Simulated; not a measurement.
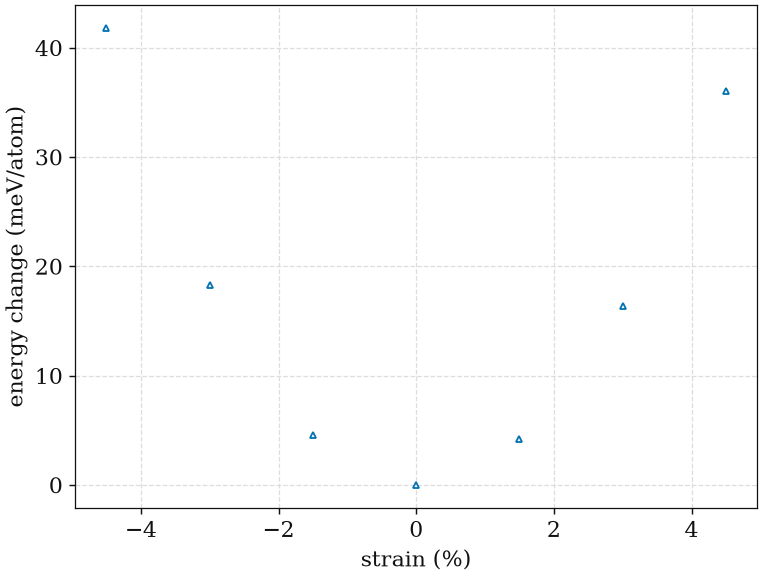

The picture above shows the energy change against strain for TiS₂, space group P-3m1 (No. 164).

Starting cell:
```
CELL_PARAMETERS angstrom
3.36055 0.00000 0.00000
-1.68027 2.91032 0.00000
0.00000 0.00000 5.52012
ATOMIC_POSITIONS crystal
Ti 0.00000 0.00000 0.00000
S 0.33333 0.66667 0.25867
S 0.66667 0.33333 0.74133
```

Calculation: energy, stress and cell of a relaxed crystal along a series of strains, atoms and what the cell freedom names relaxed within the symmetry; stress is positive in compression; plane waves with PAW datasets, Γ-centred k mesh; energies extrapolated to zero smearing. Level: PBE with D3(BJ), no spin polarisation.

```
       setting                      value
   wave cutoff                     420 eV
        k mesh                    15×15×8
   occupations                   Gaussian
smearing width                     0.1 eV
   strain kind    biaxial in the ab plane
  cell freedom  length and tilt of c free
```

From this curve and the settings, what does the calculation give for the volume change, c/a and stress xx at the same points?

The volume change rises from −6.85 % at strain −4.5 % to 7.33 % at 4.5 %. The c/a falls from 1.7568 at strain −4.5 % to 1.5449 at 4.5 %. The stress xx falls from 8.66 GPa at strain −4.5 % to −6.68 GPa at 4.5 %, and changes sign near 0.0 %.

| strain (%) | volume change (%) | c/a | stress xx (GPa) |
| --- | --- | --- | --- |
| −4.5 | −6.85 | 1.7568 | 8.66 |
| −3.0 | −4.70 | 1.7152 | 5.57 |
| −1.5 | −2.38 | 1.6779 | 2.69 |
| 0.0 | 0.00 | 1.6426 | 0.01 |
| 1.5 | 2.45 | 1.6094 | −2.45 |
| 3.0 | 4.89 | 1.5768 | −4.67 |
| 4.5 | 7.33 | 1.5449 | −6.68 |

Wall time of the runs with 3 atoms in the input: PBE+D3(BJ) single point, 2.9 s; PBE+D3(BJ) cell relaxation (6 runs), 14 to 20 s each. They ran on one thread (processor not recorded). The times give a sense of scale, and aren't a controlled comparison. The program was a development build.
